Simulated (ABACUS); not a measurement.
**Na: band-structure run**

- system: Na (1 atom in the cell)
- method: Kohn-Sham DFT of a periodic cell, MS2, SG15 ONCV 1.2 PBE, no spin polarisation (ABACUS 3.10.1)

The structure derives from an entry of the Crystallography Open Database. It belongs to a series of runs on one base structure; here: bands on the converged density.

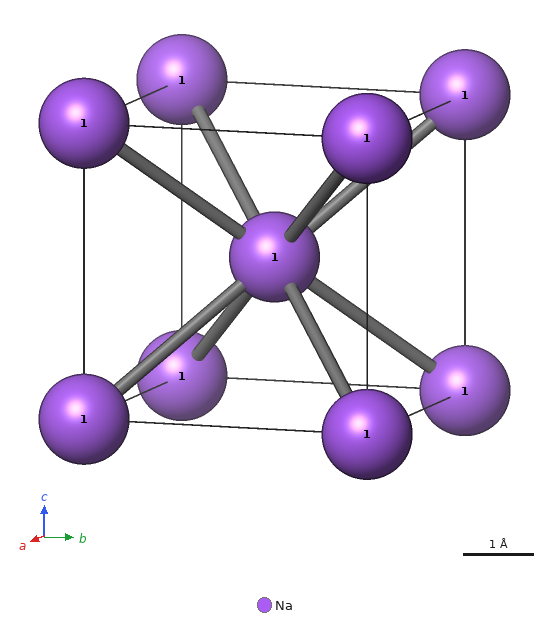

Figure 1. The structure as given in the input (ball-and-stick view of the cell 2 times as large as that of the calculation, set on its symmetry axes, seen slightly off an axis; atoms are numbered from 1 in the order of the input). Near neighbours in the crystal (not all of them lie inside the picture): Na has 8 Na at 3.71 Å.

Key numbers:

| quantity | value |
| --- | --- |
| outcome | converged |
| space group (tolerance 0.01 Å) | Im-3m (229) |
| electrons treated | 9 |
| Fermi energy of the self-consistent step | 3.025 eV |
| hardware | 4 threads of Intel Xeon @ 2.50GHz (Skylake/Cascade Lake), 16 GiB of memory available, shared host |
| wall time | 31 s (CPU time 2 min) |
| peak memory | 0.4 GiB |

Input:
```
INPUT_PARAMETERS
suffix              Na
calculation         nscf
basis_type          pw
pseudo_dir          ./
symmetry            -1
dft_functional      MGGA_X_MS2+GGA_C_REGTPSS
ecutwfc             103.0
pseudo_rcut         10
nspin               1
nbands              15
ks_solver           dav
smearing_method     fd
smearing_sigma      0.00367493
scf_thr             1e-08
scf_nmax            100
mixing_type         broyden
mixing_beta         0.7
mixing_tau          1
init_chg            file
pw_diag_thr         1e-07
out_band            1
kpar                4
```

File STRU:
```
ATOMIC_SPECIES
Na 22.9898 Na_ONCV_PBE-1.2.upf

LATTICE_CONSTANT
1.8897261246

LATTICE_VECTORS
-2.1410000000 2.1410000000 2.1410000000
2.1410000000 -2.1410000000 2.1410000000
2.1410000000 2.1410000000 -2.1410000000

ATOMIC_POSITIONS
Direct

Na
0.0
1
0.0000000000 0.0000000000 0.0000000000 1 1 1
```

File KPT:
```
K_POINTS
8
Line
0.00000000 0.00000000 0.00000000 10 // G
0.50000000 -0.50000000 0.50000000 10 // H
0.00000000 0.00000000 0.50000000 10 // N
0.00000000 0.00000000 0.00000000 10 // G
0.25000000 0.25000000 0.25000000 10 // P
0.50000000 -0.50000000 0.50000000 1 // H
0.25000000 0.25000000 0.25000000 10 // P
0.00000000 0.00000000 0.50000000 1 // N
```

Launched with:
```bash
OMP_NUM_THREADS=1 mpirun -np 4 abacus > log
```

Log:
```
ABACUS v3.10.1

               Atomic-orbital Based Ab-initio Computation at UStc

 ------------------------------------------------------------------------------------

 READING GENERAL INFORMATION
                           global_out_dir = OUT.Na/
                           global_in_card = INPUT
                               pseudo_dir = ./
                              orbital_dir =
                                    DSIZE = 4
                                    GSIZE = 1

 READING UNITCELL INFORMATION
                                    ntype = 1
                  lattice constant (Bohr) = 1.88973
              lattice constant (Angstrom) = 1

 READING ATOM TYPE 1
                               atom label = Na
                      L=0, number of zeta = 1
                      L=1, number of zeta = 1
                      L=2, number of zeta = 1
             number of atom for this type = 1

                        TOTAL ATOM NUMBER = 1
DIRECT COORDINATES
    atom                   x                   y                   z     mag                  vx                  vy                  vz
taud_Na1            0.0000000000        0.0000000000        0.0000000000  0.0000        0.0000000000        0.0000000000        0.0000000000

                          Volume (Bohr^3) = 264.915
                             Volume (A^3) = 39.2563

 Lattice vectors: (Cartesian coordinate: in unit of a_0)
               -2.141              +2.141              +2.141
               +2.141              -2.141              +2.141
               +2.141              +2.141              -2.141
 Reciprocal vectors: (Cartesian coordinate: in unit of 2 pi/a_0)
                   +0           +0.233536           +0.233536
            +0.233536                  +0           +0.233536
            +0.233536           +0.233536                  +0
 The esolver type has been set to : ksdft_pw

                PAO radial cut off (Bohr) = 10

 Read in pseudopotential file is Na_ONCV_PBE-1.2.upf
                     pseudopotential type = NC
          exchange-correlation functional = PBE
                 nonlocal core correction = 0
                        valence electrons = 9
                                     lmax = 1
                           number of zeta = 0
                     number of projectors = 4
                           L of projector = 0
                           L of projector = 0
                           L of projector = 1
                           L of projector = 1
 XC functional updated to : MGGA_X_MS2+GGA_C_REGTPSS
          exchange-correlation functional = MGGA_X_MS2+GGA_C_REGTPSS
     initial pseudo atomic orbital number = 0

 SETUP THE ELECTRONS NUMBER
            electron number of element Na = 9
      total electron number of element Na = 9
            AUTOSET number of electrons:  = 9
                           occupied bands = 5
                                   NBANDS = 15
                                   NLOCAL = 9

%%%%%%%%%%%%%%%%%%%%%%%%%%%%%%%%%%%%%%%%%%%%%%%%%%%%%%%%%%%%%%%%%%%%%%%%%%%%%%%%%%%%%%%%%%%%%%%%%%%%%%%%%%
 Warning: the number of valence electrons in pseudopotential > 1 for Na: [Ne] 3s1
 Pseudopotentials with additional electrons can yield (more) accurate outcomes, but may be less efficient.
 If you're confident that your chosen pseudopotential is appropriate, you can safely ignore this warning.
%%%%%%%%%%%%%%%%%%%%%%%%%%%%%%%%%%%%%%%%%%%%%%%%%%%%%%%%%%%%%%%%%%%%%%%%%%%%%%%%%%%%%%%%%%%%%%%%%%%%%%%%%%

 SETUP THE PLANE WAVE BASIS
 energy cutoff for charge/potential (unit:Ry) = 412
            fft grid for charge/potential = [ 45, 45, 45 ]
                        fft grid division = [ 1, 1, 1 ]
        big fft grid for charge/potential = [ 45, 45, 45 ]
                                     nbxx = 91125
                                     nrxx = 91125

 SETUP PLANE WAVES FOR CHARGE/POTENTIAL
                    number of plane waves = 37359
                         number of sticks = 1511

 PARALLEL PW FOR CHARGE/POTENTIAL
     PROC   COLUMNS(POT)             PW
        1           1511          37359
 --------------- sum -------------------
        1           1511          37359
                            number of |g| = 315
                                  max |g| = 37.1956
                                  min |g| = 0

----------- Double Check Mixing Parameters Begin ------------
mixing_type: broyden
mixing_beta: 0.7
mixing_gg0: 1
mixing_gg0_min: 0.1
mixing_ndim: 8
----------- Double Check Mixing Parameters End ------------

 SETUP K-POINTS
                                    nspin = 1
                                   nkstot = 62
K-POINTS DIRECT COORDINATES
 KPOINTS    DIRECT_X    DIRECT_Y    DIRECT_Z  WEIGHT
       1  0.00000000  0.00000000  0.00000000  1.0000
       2  0.05000000 -0.05000000  0.05000000  1.0000
       3  0.10000000 -0.10000000  0.10000000  1.0000
       4  0.15000000 -0.15000000  0.15000000  1.0000
       5  0.20000000 -0.20000000  0.20000000  1.0000
       6  0.25000000 -0.25000000  0.25000000  1.0000
       7  0.30000000 -0.30000000  0.30000000  1.0000
       8  0.35000000 -0.35000000  0.35000000  1.0000
       9  0.40000000 -0.40000000  0.40000000  1.0000
      10  0.45000000 -0.45000000  0.45000000  1.0000
      11  0.50000000 -0.50000000  0.50000000  1.0000
      12  0.45000000 -0.45000000  0.50000000  1.0000
      13  0.40000000 -0.40000000  0.50000000  1.0000
      14  0.35000000 -0.35000000  0.50000000  1.0000
      15  0.30000000 -0.30000000  0.50000000  1.0000
      16  0.25000000 -0.25000000  0.50000000  1.0000
      17  0.20000000 -0.20000000  0.50000000  1.0000
      18  0.15000000 -0.15000000  0.50000000  1.0000
      19  0.10000000 -0.10000000  0.50000000  1.0000
      20  0.05000000 -0.05000000  0.50000000  1.0000
      21  0.00000000  0.00000000  0.50000000  1.0000
      22  0.00000000  0.00000000  0.45000000  1.0000
      23  0.00000000  0.00000000  0.40000000  1.0000
      24  0.00000000  0.00000000  0.35000000  1.0000
      25  0.00000000  0.00000000  0.30000000  1.0000
      26  0.00000000  0.00000000  0.25000000  1.0000
      27  0.00000000  0.00000000  0.20000000  1.0000
      28  0.00000000  0.00000000  0.15000000  1.0000
      29  0.00000000  0.00000000  0.10000000  1.0000
      30  0.00000000  0.00000000  0.05000000  1.0000
[... 32 further k points ...]

           k-point number in this process = 16
       minimum distributed K point number = 15

[... K-POINTS CARTESIAN COORDINATES: 16 rows ...]

[... K-POINTS DIRECT COORDINATES: 16 rows ...]

 SETUP PLANE WAVES FOR WAVE FUNCTIONS
     energy cutoff for wavefunc (unit:Ry) = 103
              fft grid for wave functions = [ 45, 45, 45 ]
                    number of plane waves = 5775
                         number of sticks = 437

 PARALLEL PW FOR WAVE FUNCTIONS
     PROC   COLUMNS(POT)             PW
        1            437           5775
 --------------- sum -------------------
        1            437           5775

 SETUP NONLOCAL PSEUDOPOTENTIALS IN PLANE WAVE BASIS
 Na non-local projectors:
 projector 1 L=0
 projector 2 L=0
 projector 3 L=1
 projector 4 L=1
      TOTAL NUMBER OF NONLOCAL PROJECTORS = 8

 Init Non-Local PseudoPotential table :
 Init Non-Local-Pseudopotential done.

                                     npwx = 4729

 -------------------------------------------
 NONSELF-CONSISTENT
 -------------------------------------------
                                 init_chg = file
 try to read charge from file
 Read in the charge density: OUT.Na//Na-CHARGE-DENSITY.restart
 try to read kinetic energy density from file
 Read in the kinetic energy density: OUT.Na//Na-TAU-DENSITY.restart

 PW ALGORITHM --------------- ION=   1  ELEC=   1--------------------------------
 k(1/62) Iter steps (avg)=15 threshold=1e-07
 k(2/62) Iter steps (avg)=18 threshold=1e-07
 k(3/62) Iter steps (avg)=17 threshold=1e-07
 k(4/62) Iter steps (avg)=18 threshold=1e-07
 k(5/62) Iter steps (avg)=20 threshold=1e-07
 k(6/62) Iter steps (avg)=17 threshold=1e-07
 k(7/62) Iter steps (avg)=20 threshold=1e-07
 k(8/62) Iter steps (avg)=27 threshold=1e-07
 k(9/62) Iter steps (avg)=21 threshold=1e-07
 k(10/62) Iter steps (avg)=19 threshold=1e-07
 k(11/62) Iter steps (avg)=13 threshold=1e-07
 k(12/62) Iter steps (avg)=22 threshold=1e-07
 k(13/62) Iter steps (avg)=29 threshold=1e-07
 k(14/62) Iter steps (avg)=20 threshold=1e-07
 k(15/62) Iter steps (avg)=25 threshold=1e-07
 k(16/62) Iter steps (avg)=24 threshold=1e-07
[... levels at 16 k points of this process ...]

 Density error is 0.00000000000
                          Error Threshold = 1.00000000000e-07
----------------------------------------------------------
     Energy           Rydberg                 eV
----------------------------------------------------------
 E_KohnSham     -84.4712503313       -1149.2903216898
 E_KS(sigma->0) -84.4710051187       -1149.2869854008
 E_Harris       -84.4712503313       -1149.2903216898
 E_band         -17.2024820096       -234.0517750731
 E_one_elec     -69.9837853075       -952.1782477907
 E_Hartree      33.5379120308        456.3067026421
 E_xc           -11.5957058868       -157.7676723925
 E_Ewald        -36.4291807426       -495.6444315707
 E_entropy(-TS) -0.0004904253        -0.0066725780
 E_descf        0.0000000000         0.0000000000
 E_exx          0.0000000000         0.0000000000
 E_Fermi        0.2873754444         3.9099435091
----------------------------------------------------------

 charge density convergence is achieved
 final etot is -1149.2903217 eV
 EFERMI = 3.9099435091 eV

 STATE ENERGY(eV) AND OCCUPATIONS    NSPIN == 1
 1/16 kpoint (Cartesian) = 0.0000 0.0000 0.0000 (4729 pws)
       1       -52.5826      0.0322581
       2       -21.7338      0.0322581
       3       -21.7338      0.0322581
       4       -21.7338      0.0322581
       5      -0.247320      0.0322581
       6        14.4544        0.00000
       7        14.4544        0.00000
       8        14.4544        0.00000
       9        15.4140        0.00000
      10        15.4140        0.00000
      11        15.9567        0.00000
      12        15.9567        0.00000
      13        15.9567        0.00000
      14        16.7469        0.00000
      15        16.7469        0.00000

 2/16 kpoint (Cartesian) = 0.0000 0.023354 0.0000 (4689 pws)
       1       -52.5826      0.0322581
       2       -21.7349      0.0322581
       3       -21.7344      0.0322581
       4       -21.7344      0.0322581
       5      -0.159980      0.0322581
       6        13.6507    7.97388e-87
       7        13.6507    7.97388e-87
       8        14.0905        0.00000
       9        14.5372        0.00000
      10        15.0856        0.00000
      11        16.3749        0.00000
      12        16.3749        0.00000
      13        16.8947        0.00000
      14        17.3630        0.00000
      15        17.3630        0.00000

 3/16 kpoint (Cartesian) = 0.0000 0.046707 0.0000 (4697 pws)
       1       -52.5824      0.0322581
       2       -21.7381      0.0322581
       3       -21.7361      0.0322581
       4       -21.7361      0.0322581
       5       0.101084      0.0322581
       6        12.4800    1.17389e-76
       7        12.4800    1.17389e-76
       8        12.6933    1.64869e-78
       9        14.3275        0.00000
      10        14.7857        0.00000
      11        16.6638        0.00000
      12        16.6638        0.00000
      13        17.2229        0.00000
      14        18.9351        0.00000
      15        18.9351        0.00000

 4/16 kpoint (Cartesian) = 0.0000 0.070061 0.0000 (4689 pws)
       1       -52.5821      0.0322581
       2       -21.7427      0.0322581
       3       -21.7389      0.0322581
       4       -21.7389      0.0322581
       5       0.533117      0.0322581
       6        11.3973    2.97924e-67
       7        11.3973    2.97924e-67
       8        11.4540    9.59093e-68
       9        13.4030    1.13062e-84
      10        15.1997        0.00000
      11        17.0156        0.00000
      12        17.0156        0.00000
      13        17.6392        0.00000
      14        20.8130        0.00000
      15        20.8130        0.00000

 5/16 kpoint (Cartesian) = 0.0000 0.093414 0.0000 (4657 pws)
       1       -52.5817      0.0322581
       2       -21.7477      0.0322581
       3       -21.7425      0.0322581
       4       -21.7425      0.0322581
       5        1.13173      0.0322581
       6        10.3782    2.11945e-58
       7        10.4515    4.88850e-59
       8        10.4515    4.88850e-59
       9        12.4547    1.95002e-76
      10        15.7788        0.00000
      11        17.4903        0.00000
      12        17.4903        0.00000
      13        17.9684        0.00000
      14        21.5216        0.00000
      15        22.8788        0.00000

 6/16 kpoint (Cartesian) = 0.0000 0.11677 0.0000 (4661 pws)
       1       -52.5813      0.0322581
       2       -21.7523      0.0322581
       3       -21.7465      0.0322581
       4       -21.7465      0.0322581
       5        1.89105      0.0322581
       6        9.46718    1.73421e-50
       7        9.65221    4.28507e-52
       8        9.65221    4.28507e-52
       9        11.5604    1.14086e-68
      10        16.5225        0.00000
      11        17.4427        0.00000
      12        18.0959        0.00000
      13        18.0959        0.00000
      14        20.6071        0.00000
      15        25.0900        0.00000

[... levels at 10 further k points ...]

 --------------------------------------------
 !FINAL_ETOT_IS -1149.290321689829 eV
 --------------------------------------------

 Output bands in file: OUT.Na/BANDS_1.dat
```

Standard output:
```
ABACUS v3.10.1

               Atomic-orbital Based Ab-initio Computation at UStc

 dft_functional readin is: MGGA_X_MS2+GGA_C_REGTPSS
 dft_functional in pseudopot file is: PBE
 Please make sure this is what you need

%%%%%%%%%%%%%%%%%%%%%%%%%%%%%%%%%%%%%%%%%%%%%%%%%%%%%%%%%%%%%%%%%%%%%%%%%%%%%%%%%%%%%%%%%%%%%%%%%%%%%%%%%
 Warning: the number of valence electrons in pseudopotential > 1 for Na: [Ne] 3s1
 Pseudopotentials with additional electrons can yield (more) accurate outcomes, but may be less efficient.
 If you're confident that your chosen pseudopotential is appropriate, you can safely ignore this warning.
%%%%%%%%%%%%%%%%%%%%%%%%%%%%%%%%%%%%%%%%%%%%%%%%%%%%%%%%%%%%%%%%%%%%%%%%%%%%%%%%%%%%%%%%%%%%%%%%%%%%%%%%%

 UNIFORM GRID DIM        : 45 * 45 * 45
 UNIFORM GRID DIM(BIG)   : 45 * 45 * 45
func,idMGGA_X_MS2 223
func,idGGA_C_REGTPSS 83
 ---------------------------------------------------------
 ---------------------------------------------------------
 SPIN    KPOINTS         PROCESSORS  THREADS
 1       62              4           4
 ---------------------------------------------------------
 Use plane wave basis
 ---------------------------------------------------------
 ELEMENT NATOM       XC
 Na      1
 ---------------------------------------------------------
 Initial plane wave basis and FFT box
 ---------------------------------------------------------
 -------------------------------------------
 NONSELF-CONSISTENT :
 -------------------------------------------
 START CHARGE      : file
 ITER       ETOT/eV          EDIFF/eV         DRHO         DKIN     TIME/s
 DA1     -1.14929032e+03   0.00000000e+00   0.0000e+00   0.0000e+00  30.08
```
